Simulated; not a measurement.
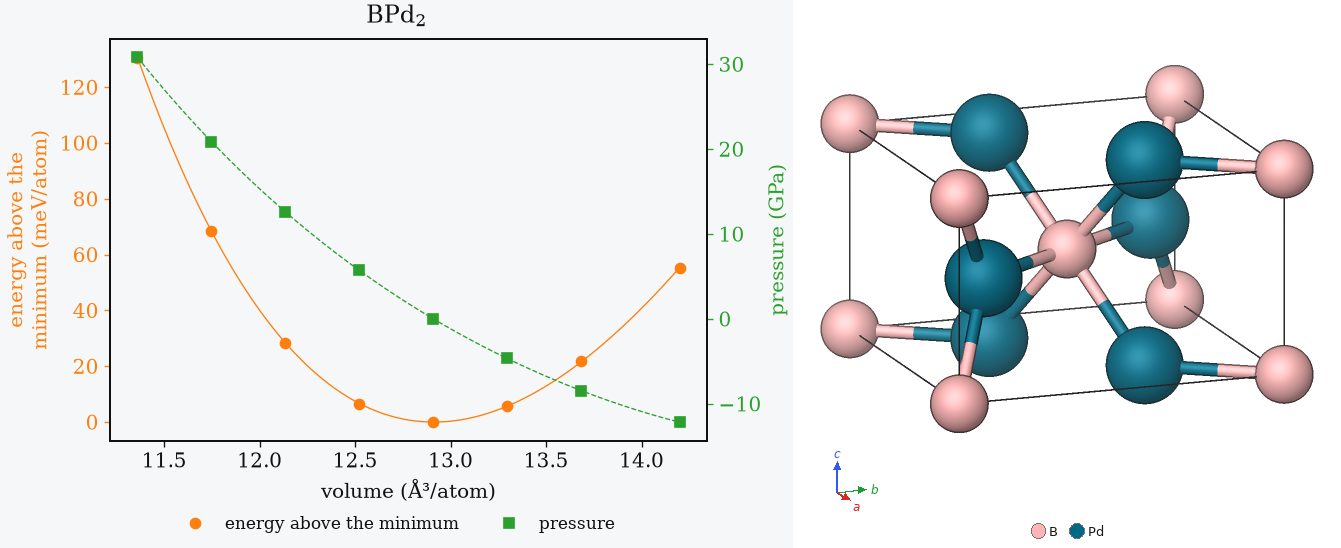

The figure shows the energy above the minimum and pressure against volume for BPd₂, space group Pnnm (No. 58). The conventional cell is drawn beside the plot.

Cell as given: a = 4.767 Å, b = 5.148 Å, c = 3.156 Å, α = 90.00°, β = 90.00°, γ = 90.00°; 6 atoms.

Calculation: third-order Birch-Murnaghan fit to density functional energies at scaled volumes of the given relaxed cell, shape and atoms relaxed at each volume; energies count from the fitted minimum; plane waves with PAW datasets, Γ-centred k mesh. Level: PBE, no spin polarisation.

```csv
setting,value
wave cutoff,420 eV
k mesh,8×8×12
occupations,Gaussian
smearing width,0.1 eV
```

Give the values behind the plot as a table.

```csv
volume (Å³/atom),energy above the minimum (meV/atom),pressure (GPa)
11.360,130.6,30.81
11.747,68.5,20.89
12.135,28.4,12.60
12.522,6.6,5.71
12.909,-0.1,0.01
13.296,5.7,-4.66
13.684,21.7,-8.45
14.200,55.3,-12.18
```

Run times: 8 of the runs behind this (inputs of 6 atoms) needed 78 s to 2.2 min of wall time each (median 90 s), on one thread of Intel Xeon Platinum 8488C (Sapphire Rapids). The hosts were shared, so the times are rough. The program was a development build.
